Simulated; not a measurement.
A series of calculations on CrClO

Part 1: Relaxation

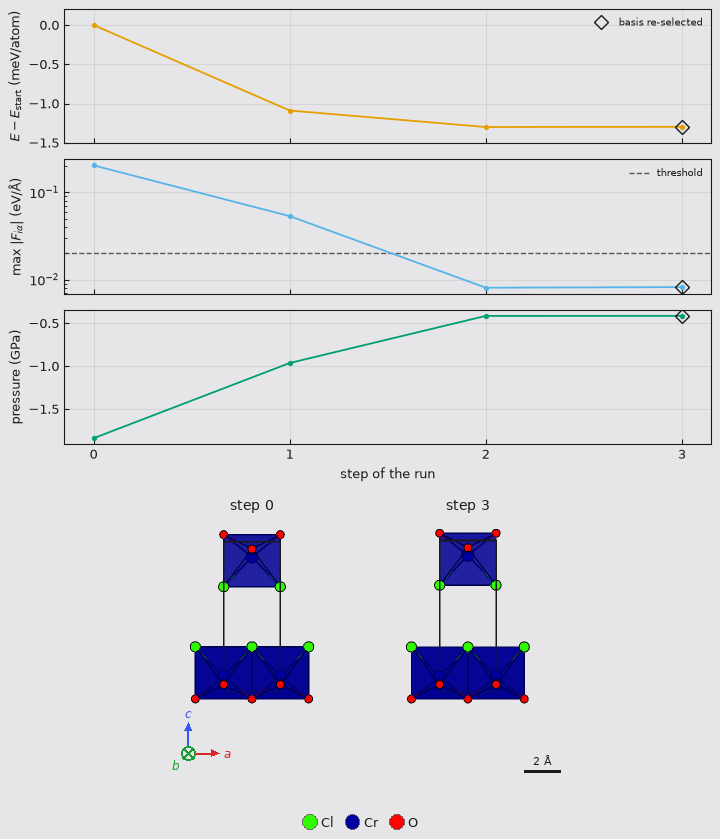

First and last geometry of a relaxation of crystalline CrClO (built on the CrClO-type type), with the history of the run. The picture is a polyhedral view of the cell of the calculation, seen along the b axis.

Level of theory: DFT r2SCAN, scalar-relativistic, plane waves, PAW.

Input
```yaml
crystal:
  lattice:
    - [3.2100885318, 0.0, 0.0]
    - [0.0, 3.8836838377, 0.0]
    - [0.0, 0.0, 8.4931094566]
  atoms:
    - { symbol: Cl, position: [0.0, 0.5, 0.700159291] }
    - { symbol: Cl, position: [0.5, 0.0, 0.299840709] }
    - { symbol: Cr, position: [0.0, 0.0, 0.1001999967], spin: 3.0 }
    - { symbol: Cr, position: [0.5, 0.5, 0.8998000033], spin: 3.0 }
    - { symbol: O, position: [0.5, 0.0, 0.9520417649] }
    - { symbol: O, position: [0.0, 0.5, 0.0479582351] }
basis:
  ecutwfc: 500
  ecutrho_ratio: 4
kpoints:
  mp_grid: { grid: [10, 8, 4] }
hamiltonian:
  xc: r2scan
scf:
  occupations: { method: gaussian, width: 0.05 }
output:
  forces: true
  stress: true
  eigenvalues: true
  populations: true
magnetization:
  spin_polarized: true
relax:
  f_tol: 0.02
  max_steps: 40
  cell: { stress_tol: 0.2, fix: [volume] }
```

Run as
```bash
dft run input.yaml --threads 4 --pin off --max-ram 7168MiB --backend cpu --events-out ev --progress --plain --runs-dir out
```

Q: Did the run converge, and what did it change?

A: It converged. The largest moves relative to the cell, 0.035 Å, are those of Cl1 and Cl2. Cl1 goes along +c. Largest moves by element: Cl 0.035 Å, Cr 0.019 Å, O 0.001 Å. The drawn cell changes at constant volume: a 3.210 → 3.195 Å (−0.5 %), b 3.884 → 3.867 Å (−0.4 %), c 8.493 → 8.570 Å (+0.9 %). Among the contacts that change: Cr3–O6 1.992 → 1.980 Å, Cr3–O5 2.039 → 2.030 Å, Cl1–Cr4 2.335 → 2.329 Å. The space group stays Pmmn (No. 59). After 2 accepted moves (3 points after the start) the energy has fallen by 1.3 meV per atom. The largest force component goes from 0.2 to 0.0082 eV/Å. Pressure: −1.84 GPa at the start and −0.41 GPa at the end. The SCF was repeated once at an unchanged geometry on a basis and grid sized afresh for the cell, which shifted the energy by less than 0.05 meV per atom at most.

Limits of the set-up: without a dispersion correction the spacing of layers or molecules that only dispersion holds together is unreliable.

Part 2: Relaxation

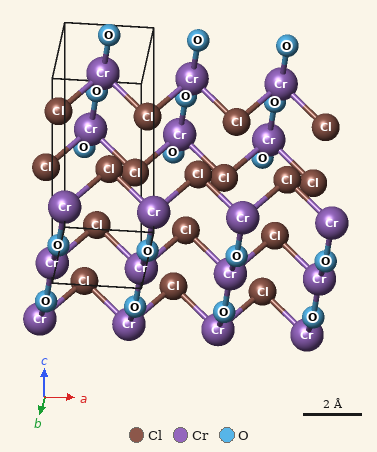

Crystalline CrClO (built on the CrClO-type type), before the relaxation. The picture is a ball-and-stick view of the cell of the calculation, repeated 3 × 2 × 1 with one cell outlined, seen from a free direction.

Case: volume 16.382 Å^3/atom.

Theory: DFT r2SCAN, scalar-relativistic, plane waves, PAW.

Input
```yaml
crystal:
  lattice:
    - [3.1218452968, 0.0, 0.0]
    - [0.0, 3.7753224244, 0.0]
    - [0.0, 0.0, 8.3395957098]
  atoms:
    - { symbol: Cl, position: [0.0, 0.5, 0.7030909793] }
    - { symbol: Cl, position: [0.5, 0.0, 0.2969090207] }
    - { symbol: Cr, position: [0.0, 0.0, 0.0984845815], spin: 2.69 }
    - { symbol: Cr, position: [0.5, 0.5, 0.9015154185], spin: 2.69 }
    - { symbol: O, position: [0.5, 0.0, 0.9518990321] }
    - { symbol: O, position: [0.0, 0.5, 0.0481009679] }
basis:
  ecutwfc: 500
  ecutrho_ratio: 4
kpoints:
  mp_grid: { grid: [10, 8, 4] }
hamiltonian:
  xc: r2scan
scf:
  occupations: { method: gaussian, width: 0.05 }
output:
  forces: true
  stress: true
  eigenvalues: true
  populations: true
magnetization:
  spin_polarized: true
relax:
  f_tol: 0.04
  max_steps: 40
  cell: { stress_tol: 0.4, fix: [volume] }
```

Command:
```bash
dft run input.yaml --threads 4 --pin off --max-ram 7168MiB --backend cpu --events-out ev --progress --plain --runs-dir out
```

### What does the optimiser find from here?

The energy falls by 30.1 meV per atom in 3 accepted moves (4 points after the start). Largest force component: 0.82 eV/Å at the start, 0.0057 eV/Å at the end. The pressure goes from 8.49 to 0.10 GPa. The SCF was repeated once at an unchanged geometry on a basis and grid sized afresh for the cell, which shifted the energy by less than 0.05 meV per atom at most. The largest moves relative to the cell, 0.16 Å, are those of Cl1 and Cl2. Cl2 goes along +c. By element the largest moves are Cl 0.16 Å, Cr 0.05 Å, O 0.03 Å. The drawn cell changes at constant volume: a 3.122 → 3.190 Å (+2.2 %), b 3.775 → 3.860 Å (+2.2 %), c 8.340 → 7.983 Å (−4.3 %). Near-neighbour distances that change, for instance: Cl1–Cr4 2.275 → 2.326 Å, Cr3–O5 1.983 → 2.028 Å, Cr3–O6 1.934 → 1.977 Å. The space group stays Pmmn (No. 59).

Step by step:

| step | E − E(0), meV/atom | largest force component, eV/Å | pressure, GPa | note |
| --- | --- | --- | --- | --- |
| 0 | 0.00 | 0.8236 | 8.49 |  |
| 1 | -25.09 | 0.2082 | 3.24 |  |
| 2 | -29.95 | 0.0566 | 0.43 |  |
| 3 | -30.04 | 0.0059 | 0.10 |  |
| 4 | -30.07 | 0.0057 | 0.10 | same geometry, new basis |

The end point in the same view:

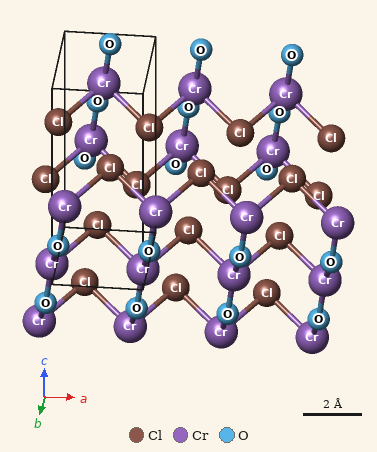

Limits of the set-up: without a dispersion correction the spacing of layers or molecules that only dispersion holds together is unreliable.

Part 3: Distortion

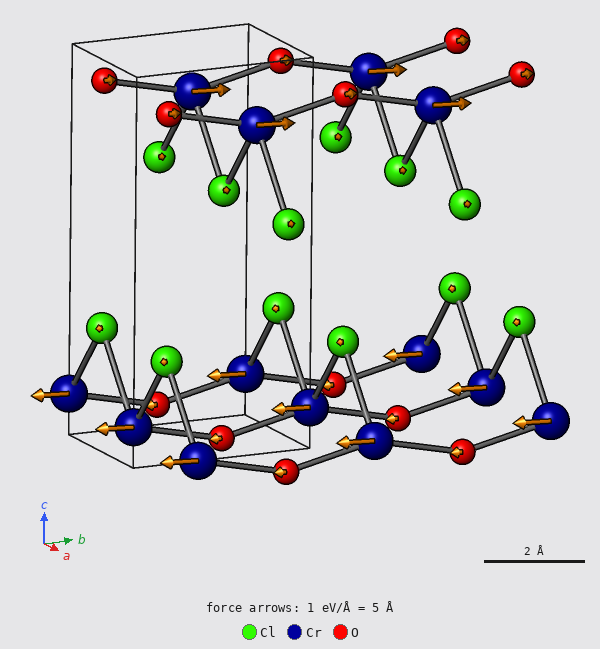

A changed version of solid CrClO (built on the CrClO-type type), with the computed forces as orange arrows. Besides, the cell is strained by +1.0 % along [0 2 1], −1.0 % along [0 2 −1], none along the third axis (volume 0.0 %). A ball-and-stick model of the cell of the calculation, repeated 2 × 2 × 1 with one cell outlined, seen slightly off an axis.

Theory: DFT r2SCAN, scalar-relativistic, plane waves, PAW. Settings: plane-wave cutoff 500 eV; k-point mesh 10 × 8 × 4; occupations gaussian; smearing width 0.05 eV; collinear spin.

### How do the forces relate to the distortion?

The atoms keep their fractional coordinates. No relaxation follows. The energy changes by less than 1 meV per atom. Pressure: 0.0 GPa before, 0.0 GPa after. The principal stresses (compression positive) are 0.9 GPa along [0 2 −1], −0.8 GPa along [0 2 1], none along the third axis. The largest forces, 0.17 eV/Å, act on 2 Cr atoms of the calculation's cell. The absolute magnetisation stays at 6.17 μB per cell. Some distances before and after: Cr–O 1.977 → 1.969 to 1.986 Å. The space group (tolerance 0.01 Å) goes from Pmmn (No. 59) to P2_1/m (No. 11).

Limits of the set-up: without a dispersion correction the spacing of layers or molecules that only dispersion holds together is unreliable.

Wall-clock times with 6 atoms in the input: r2SCAN single point, 45 s; r2SCAN fixed-volume relaxation (3 runs), 1.7 to 2.3 min each. They ran on 4 threads of Arm Neoverse V2. Each time covers all that its run computed. The hosts were shared with other jobs. The program was a development build.
